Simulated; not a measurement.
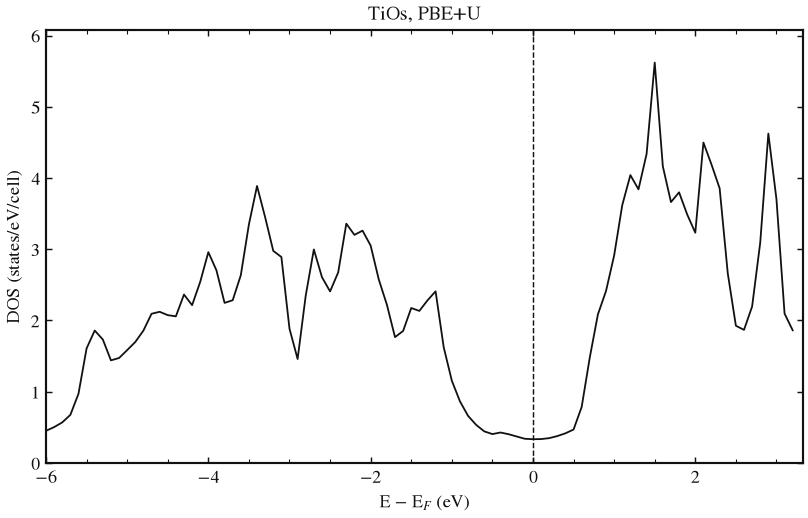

Density of states. Energies are counted from the Fermi level.

System: CsCl-type TiOs, space group Pm-3m (No. 221), 2 atoms in the cell.

Space group Pm-3m (No. 221). a = 3.080 Å, b = 3.080 Å, c = 3.080 Å, α = 90.00°, β = 90.00°, γ = 90.00°
```json
{"atom": "Os", "site": "1a", "symmetry": "m-3m", "x": "0.0000", "y": "0.0000", "z": "0.0000"}
{"atom": "Ti", "site": "1b", "symmetry": "m-3m", "x": "0.5000", "y": "0.5000", "z": "0.5000"}
```

Method: PBE, Os d U = 2 eV, Ti d U = 2 eV, built-in PAW, no spin polarisation, no spin-orbit coupling, 9×9×9 k mesh in the self-consistent step, 420 eV cutoff, Fermi-Dirac smearing of 0.05 eV.

> Metal or insulator, and how many states lie at the Fermi level?

It is a metal. The density of states at the Fermi level is about 0.35 per eV and cell (mean within 0.25 eV), or 0.17 per atom.

The density of states comes from the program's own step for it, whose mesh and broadening can differ from those of the self-consistent step. U without spin polarisation on a metal has little footing. The U is typed as a test and isn't derived for this compound. Spin-orbit coupling is left out, which matters for Os. The cell is at 7 GPa in this functional.

Time and hardware: the run behind this (2 atoms in its input) took 4.7 s of wall time on 2 threads of AMD EPYC 7R43 (Zen 3), with a peak memory of 0.38 GiB. Command: `dft run input.yaml --threads 2 --pin off --max-ram 5632MiB --backend cpu --events-out ev --progress --plain --runs-dir out`. The host was shared with other jobs. The program was a development build.
